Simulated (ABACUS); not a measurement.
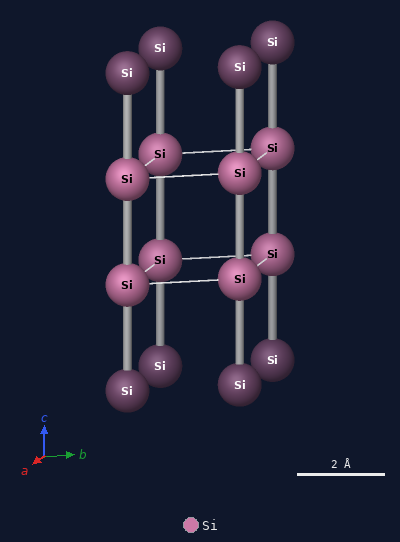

Figure 1. The structure as given in the input (ball-and-stick view of the cell of the calculation, seen slightly off an axis; neighbours outside the cell are drawn fainter). An atom can appear more than once, as a periodic image.

## Run report: Si, single-point calculation at one volume of an equation of state

System: Si (P6/mmm, 1 atom in the cell).
Method: Kohn-Sham DFT of a periodic cell, PBEsol, PseudoDojo NC SR 0.4.1 PBEsol standard, no spin polarisation (ABACUS 3.10.1).

The structure derives from a Materials Project entry. It belongs to a series of runs on one base structure; here: volume scaled by 1.06.

### The program's output
```
ABACUS v3.10.1

               Atomic-orbital Based Ab-initio Computation at UStc

 ------------------------------------------------------------------------------------

 READING GENERAL INFORMATION
                           global_out_dir = OUT.Si/
                           global_in_card = INPUT
                               pseudo_dir = ./
                              orbital_dir =
                                    DSIZE = 4
                                    GSIZE = 1

 READING UNITCELL INFORMATION
                                    ntype = 1
                  lattice constant (Bohr) = 1.88973
              lattice constant (Angstrom) = 1

 READING ATOM TYPE 1
                               atom label = Si
                      L=0, number of zeta = 1
                      L=1, number of zeta = 1
                      L=2, number of zeta = 1
             number of atom for this type = 1

                        TOTAL ATOM NUMBER = 1
DIRECT COORDINATES
    atom                   x                   y                   z     mag                  vx                  vy                  vz
taud_Si1            0.0000000000        0.0000000000        0.0000000000  0.0000        0.0000000000        0.0000000000        0.0000000000

                          Volume (Bohr^3) = 104.923
                             Volume (A^3) = 15.548

 Lattice vectors: (Cartesian coordinate: in unit of a_0)
             +2.67194                  +0                  +0
             -1.33597            +2.31397                  +0
                   +0                  +0            +2.51473
 Reciprocal vectors: (Cartesian coordinate: in unit of 2 pi/a_0)
             +0.37426           +0.216079                  -0
                   -0           +0.432158                  -0
                   +0                  -0           +0.397658
 The esolver type has been set to : ksdft_pw

                PAO radial cut off (Bohr) = 7

 Read in pseudopotential file is Si.upf
                     pseudopotential type = NC
          exchange-correlation functional = PBESOL
                 nonlocal core correction = 1
                        valence electrons = 4
                                     lmax = 2
                           number of zeta = 2
                     number of projectors = 6
                           L of projector = 0
                           L of projector = 0
                           L of projector = 1
                           L of projector = 1
                           L of projector = 2
                           L of projector = 2
     initial pseudo atomic orbital number = 4

 SETUP THE ELECTRONS NUMBER
            electron number of element Si = 4
      total electron number of element Si = 4
            AUTOSET number of electrons:  = 4
                           occupied bands = 2
                                   NBANDS = 6
                                   NLOCAL = 9

 SETUP THE PLANE WAVE BASIS
 energy cutoff for charge/potential (unit:Ry) = 144
            fft grid for charge/potential = [ 20, 20, 20 ]
                        fft grid division = [ 1, 1, 1 ]
        big fft grid for charge/potential = [ 20, 20, 20 ]
                                     nbxx = 8000
                                     nrxx = 8000

 SETUP PLANE WAVES FOR CHARGE/POTENTIAL
                    number of plane waves = 3067
                         number of sticks = 253

 PARALLEL PW FOR CHARGE/POTENTIAL
     PROC   COLUMNS(POT)             PW
        1            253           3067
 --------------- sum -------------------
        1            253           3067
                            number of |g| = 188
                                  max |g| = 12.9954
                                  min |g| = 0

----------- Double Check Mixing Parameters Begin ------------
mixing_type: broyden
mixing_beta: 0.7
mixing_gg0: 1
mixing_gg0_min: 0.1
mixing_ndim: 8
----------- Double Check Mixing Parameters End ------------

 LATTICE VECTORS: (CARTESIAN COORDINATE: IN UNIT OF A0)
             +2.67194                  +0                  +0
             -1.33597            +2.31397                  +0
                   +0                  +0            +2.51473
                       right hand lattice = 1
                                   NORM_A = 2.67194
                                   NORM_B = 2.67194
                                   NORM_C = 2.51473
                           ALPHA (DEGREE) = 90
                           BETA  (DEGREE) = 90
                           GAMMA (DEGREE) = 120

 The lattice vectors have been changed (STRU_SIMPLE.cif)

(for optimal symmetric configuration:)
                             BRAVAIS TYPE = 4
                     BRAVAIS LATTICE NAME = 04. Hexagonal cell
                                    ibrav = 4
                                    IBRAV = 4
                                  BRAVAIS = HEXAGONAL CELL
                       LATTICE CONSTANT A = 2.67194
                                C/A RATIO = 0.941162
Original cell was already a primitive cell.
                        ROTATION MATRICES = 24
              PURE POINT GROUP OPERATIONS = 24
                   SPACE GROUP OPERATIONS = 24
                                       C2 = 7
                                       C3 = 2
                                       C4 = 0
                                       C6 = 2
                                       S1 = 7
                                       S3 = 2
                                       S4 = 0
                                       S6 = 2
                              POINT GROUP = D_6h
                                       C2 = 7
                                       C3 = 2
                                       C4 = 0
                                       C6 = 2
                                       S1 = 7
                                       S3 = 2
                                       S4 = 0
                                       S6 = 2
               POINT GROUP IN SPACE GROUP = D_6h

 SETUP K-POINTS
                                    nspin = 1
                   Input type of k points = Monkhorst-Pack(Gamma)
                                   nkstot = 1584
                       right hand lattice = 1
(for reciprocal lattice: )
                             BRAVAIS TYPE = 4
                     BRAVAIS LATTICE NAME = 04. Hexagonal cell
                                    ibrav = 4
                       right hand lattice = 1
(for k-lattice: )
                             BRAVAIS TYPE = 4
                     BRAVAIS LATTICE NAME = 04. Hexagonal cell
                                    ibrav = 4
                       right hand lattice = 1
                        ROTATION MATRICES = 24
                               nkstot_ibz = 114
K-POINTS REDUCTION ACCORDING TO SYMMETRY
     IBZ    DIRECT_X    DIRECT_Y    DIRECT_Z  WEIGHT  ibz2bz
       1  0.00000000  0.00000000  0.00000000  0.0006       0
       2 -0.08333333  0.08333333  0.00000000  0.0038       1
       3 -0.16666667  0.16666667  0.00000000  0.0038       2
       4 -0.25000000  0.25000000  0.00000000  0.0038       3
       5 -0.33333333  0.33333333  0.00000000  0.0038       4
       6 -0.41666667  0.41666667  0.00000000  0.0038       5
       7  0.50000000  0.50000000  0.00000000  0.0019       6
       8 -0.08333333  0.16666667  0.00000000  0.0038      13
       9 -0.16666667  0.25000000  0.00000000  0.0076      14
      10 -0.25000000  0.33333333  0.00000000  0.0076      15
      11 -0.33333333  0.41666667  0.00000000  0.0076      16
      12  0.50000000  0.41666667  0.00000000  0.0076      17
      13 -0.16666667  0.33333333  0.00000000  0.0038      26
      14 -0.25000000  0.41666667  0.00000000  0.0076      27
      15  0.50000000  0.33333333  0.00000000  0.0076      28
      16  0.41666667  0.41666667  0.00000000  0.0038      29
      17  0.50000000  0.25000000  0.00000000  0.0038      39
      18  0.41666667  0.33333333  0.00000000  0.0076      40
      19  0.33333333  0.33333333  0.00000000  0.0013      52
      20  0.00000000  0.00000000  0.09090909  0.0013     144
      21 -0.08333333  0.08333333  0.09090909  0.0076     145
      22 -0.16666667  0.16666667  0.09090909  0.0076     146
      23 -0.25000000  0.25000000  0.09090909  0.0076     147
      24 -0.33333333  0.33333333  0.09090909  0.0076     148
      25 -0.41666667  0.41666667  0.09090909  0.0076     149
      26  0.50000000  0.50000000  0.09090909  0.0038     150
      27 -0.08333333  0.16666667  0.09090909  0.0076     157
      28 -0.16666667  0.25000000  0.09090909  0.0152     158
      29 -0.25000000  0.33333333  0.09090909  0.0152     159
      30 -0.33333333  0.41666667  0.09090909  0.0152     160
[... 84 further k points ...]

                               nkstot now = 114
[... K-POINTS DIRECT COORDINATES: 114 rows ...]

           k-point number in this process = 29
       minimum distributed K point number = 28
[... stars of the k points ...]

[... K-POINTS CARTESIAN COORDINATES: 29 rows ...]

[... K-POINTS DIRECT COORDINATES: 29 rows ...]

 SETUP PLANE WAVES FOR WAVE FUNCTIONS
     energy cutoff for wavefunc (unit:Ry) = 36
              fft grid for wave functions = [ 20, 20, 20 ]
                    number of plane waves = 665
                         number of sticks = 91

 PARALLEL PW FOR WAVE FUNCTIONS
     PROC   COLUMNS(POT)             PW
        1             91            665
 --------------- sum -------------------
        1             91            665

 SETUP NONLOCAL PSEUDOPOTENTIALS IN PLANE WAVE BASIS
 Si non-local projectors:
 projector 1 L=0
 projector 2 L=0
 projector 3 L=1
 projector 4 L=1
 projector 5 L=2
 projector 6 L=2
      TOTAL NUMBER OF NONLOCAL PROJECTORS = 18

 Init Non-Local PseudoPotential table :
 Init Non-Local-Pseudopotential done.

                                     npwx = 399

 Make real space PAO into reciprocal space.
       max mesh points in Pseudopotential = 701
     dq(describe PAO in reciprocal space) = 0.01
                                    max q = 724

 number of pseudo atomic orbitals for Si is 2
WARNING: norm of atomic wavefunction # 1 of atomic type Si is 0.999877, renormalized
WARNING: norm of atomic wavefunction # 2 of atomic type Si is 0.99628, renormalized

 -------------------------------------------
 SELF-CONSISTENT
 -------------------------------------------
                                 init_chg = atomic

 PW ALGORITHM --------------- ION=   1  ELEC=   1--------------------------------
 Notice: Threshold on eigenvalues was too large.
 hsover_error=0.04 > DRHO=0.0048334
 Origin diag ethr = 0.01
 New diag ethr = 0.000120835

 Density error is 0.00466259318344
                          Error Threshold = 0.000120835107239
----------------------------------------------------------
     Energy           Rydberg                 eV
----------------------------------------------------------
 E_KohnSham     -8.4479864701        -114.9407526207
 E_Harris       -8.4380663593        -114.8057825889
 E_Fermi        0.6926809076         9.4244072394
----------------------------------------------------------

 PW ALGORITHM --------------- ION=   1  ELEC=   2--------------------------------

 Density error is 0.000447095248726
                          Error Threshold = 0.000116564829586
----------------------------------------------------------
     Energy           Rydberg                 eV
----------------------------------------------------------
 E_KohnSham     -8.4479820891        -114.9406930140
 E_Harris       -8.4438135943        -114.8839777321
 E_Fermi        0.6903892204         9.3932272356
----------------------------------------------------------

 PW ALGORITHM --------------- ION=   1  ELEC=   3--------------------------------

 Density error is 3.10913088164e-06
                          Error Threshold = 1.11773812181e-05
----------------------------------------------------------
     Energy           Rydberg                 eV
----------------------------------------------------------
 E_KohnSham     -8.4479970069        -114.9408959805
 E_Harris       -8.4476377956        -114.9360086600
 E_Fermi        0.6899886843         9.3877776622
----------------------------------------------------------

 PW ALGORITHM --------------- ION=   1  ELEC=   4--------------------------------

 Density error is 3.9022880081e-08
                          Error Threshold = 7.77282720409e-08
----------------------------------------------------------
     Energy           Rydberg                 eV
----------------------------------------------------------
 E_KohnSham     -8.4479979118        -114.9409082925
 E_Harris       -8.4479727150        -114.9405654727
 E_Fermi        0.6901848791         9.3904470287
----------------------------------------------------------

 PW ALGORITHM --------------- ION=   1  ELEC=   5--------------------------------

 Density error is 2.50462457152e-09
                          Error Threshold = 9.75572002025e-10
----------------------------------------------------------
     Energy           Rydberg                 eV
----------------------------------------------------------
 E_KohnSham     -8.4479979192        -114.9409083931
 E_KS(sigma->0) -8.4478741571        -114.9392245231
 E_Harris       -8.4479962672        -114.9408859163
 E_band         1.1783849413         16.0327496386
 E_one_elec     4.2680437376         58.0697141448
 E_Hartree      0.0850173913         1.1567209501
 E_xc           -3.0969810442        -42.1365887991
 E_Ewald        -9.7038304796        -132.0273869490
 E_entropy(-TS) -0.0002475242        -0.0033677400
 E_descf        0.0000000000         0.0000000000
 E_exx          0.0000000000         0.0000000000
 E_Fermi        0.6901745720         9.3903067943
----------------------------------------------------------

 charge density convergence is achieved
 final etot is -114.94090839 eV
 EFERMI = 9.3903067943 eV

 STATE ENERGY(eV) AND OCCUPATIONS    NSPIN == 1
 1/29 kpoint (Cartesian) = 0.0000 0.0000 0.0000 (393 pws)
       1       -4.21022     0.00126263
       2        16.9105    6.05092e-69
       3        17.0119    7.95395e-70
       4        19.1551    1.93071e-88
       5        19.1551    1.93071e-88
       6        21.4409        0.00000

 2/29 kpoint (Cartesian) = -0.031188 0.018007 0.0000 (397 pws)
       1       -4.02301     0.00757576
       2        15.9784    4.53292e-60
       3        17.1685    2.08195e-70
       4        18.1799    3.42287e-79
       5        18.4031    3.93777e-81
       6        21.3410        0.00000

 3/29 kpoint (Cartesian) = -0.062377 0.036013 0.0000 (387 pws)
       1       -3.46269     0.00757576
       2        13.3555    2.74388e-37
       3        16.8413    1.44893e-67
       4        17.6368    1.78326e-74
       5        17.6821    7.20583e-75
       6        21.4126        0.00000

 4/29 kpoint (Cartesian) = -0.093565 0.054020 0.0000 (386 pws)
       1       -2.53343     0.00757576
       2        10.3393    4.33197e-11
       3        15.7394    5.39838e-58
       4        17.0234    3.79376e-69
       5        18.4083    3.54702e-81
       6        22.0136        0.00000

 5/29 kpoint (Cartesian) = -0.12475 0.072026 0.0000 (378 pws)
       1       -1.24360     0.00757576
       2        7.45145     0.00757576
       3        14.9402    4.71467e-51
       4        16.4318    5.21665e-64
       5        19.4597        0.00000
       6        23.1137        0.00000

 6/29 kpoint (Cartesian) = -0.15594 0.090033 0.0000 (388 pws)
       1       0.384791     0.00757576
       2        4.83914     0.00757576
       3        14.4580    7.27705e-47
       4        16.0326    1.53056e-60
       5        20.6972        0.00000
       6        24.5543        0.00000

[... levels at 23 further k points ...]

------------------------------------------------------------------------------------------
 TOTAL-FORCE (eV/Angstrom)
------------------------------------------------------------------------------------------
                       Si1         0.0000000000         0.0000000000         0.0000000000
------------------------------------------------------------------------------------------

----------------------------------------------------------------
 TOTAL-STRESS (KBAR)
----------------------------------------------------------------
       -67.0255962650         0.0000000000         0.0000000000
         0.0000000000       -67.0255962642         0.0000000000
         0.0000000000        -0.0000000000       -34.1319465620
----------------------------------------------------------------
 TOTAL-PRESSURE: -56.061046 KBAR

 --------------------------------------------
 !FINAL_ETOT_IS -114.9409083931118829 eV
 --------------------------------------------
```

### Standard output
```
ABACUS v3.10.1

               Atomic-orbital Based Ab-initio Computation at UStc

 UNIFORM GRID DIM        : 20 * 20 * 20
 UNIFORM GRID DIM(BIG)   : 20 * 20 * 20
 ---------------------------------------------------------
 Self-consistent calculations for electrons
 ---------------------------------------------------------
 SPIN    KPOINTS         PROCESSORS  THREADS
 1       114             4           4
 ---------------------------------------------------------
 Use plane wave basis
 ---------------------------------------------------------
 ELEMENT NATOM       XC
 Si      1
 ---------------------------------------------------------
 Initial plane wave basis and FFT box
 ---------------------------------------------------------
 -------------------------------------------
 SELF-CONSISTENT :
 -------------------------------------------
 START CHARGE      : atomic
 ITER       ETOT/eV          EDIFF/eV         DRHO     TIME/s
 DA1     -1.14940753e+02   0.00000000e+00   4.6626e-03   0.23
 DA2     -1.14940693e+02   5.96066072e-05   4.4710e-04   0.06
 DA3     -1.14940896e+02  -2.02966494e-04   3.1091e-06   0.06
 DA4     -1.14940908e+02  -1.23119713e-05   3.9023e-08   0.11
 DA5     -1.14940908e+02  -1.00603577e-07   2.5046e-09   0.09
----------------------------------------------------------------
 TOTAL-STRESS (KBAR)
----------------------------------------------------------------
       -67.0255962650         0.0000000000         0.0000000000
         0.0000000000       -67.0255962642         0.0000000000
         0.0000000000        -0.0000000000       -34.1319465620
----------------------------------------------------------------
 TOTAL-PRESSURE: -56.061046 KBAR
```

This output came from the following input.

### Input
```
INPUT_PARAMETERS
suffix              Si
calculation         scf
basis_type          pw
pseudo_dir          ./
symmetry            1
dft_functional      pbesol
ecutwfc             36
pseudo_rcut         7
nspin               1
nbands              6
ks_solver           dav
smearing_method     fd
smearing_sigma      0.00367493
scf_thr             1e-08
scf_nmax            100
mixing_type         broyden
mixing_beta         0.7
cal_force           1
cal_stress          1
kpar                4
```

### File STRU
```
ATOMIC_SPECIES
Si 28.0850 Si.upf

LATTICE_CONSTANT
1.8897261246

LATTICE_VECTORS
2.6719390558 0.0000000000 0.0000000000
-1.3359695279 2.3139670997 0.0000000000
0.0000000000 0.0000000000 2.5147265607

ATOMIC_POSITIONS
Direct

Si
0.0
1
0.0000000000 0.0000000000 0.0000000000 1 1 1
```

### File KPT
```
K_POINTS
0
Gamma
12 12 11 0 0 0
```

Run as:
```bash
OMP_NUM_THREADS=1 mpirun -np 4 abacus > log
```

### Results in brief

```csv
quantity,value
outcome,converged
space group (tolerance 0.01 Å),P6/mmm (191)
electrons treated,4
free energy,−114.9409 eV
Fermi energy,9.390 eV
gap on the k-point mesh,none (metallic)
pressure,−5.61 GPa
largest force (length of the vector),under 0.001 eV/Å
hardware,"4 threads of AMD EPYC (Zen 3), 192 GiB of memory available, shared host"
wall time,2.3 s (CPU time 5.3 s)
peak memory,0.2 GiB
```

### Notes

The cell is under a tension of 5.6 GPa at this level, so it is not at its equilibrium volume.
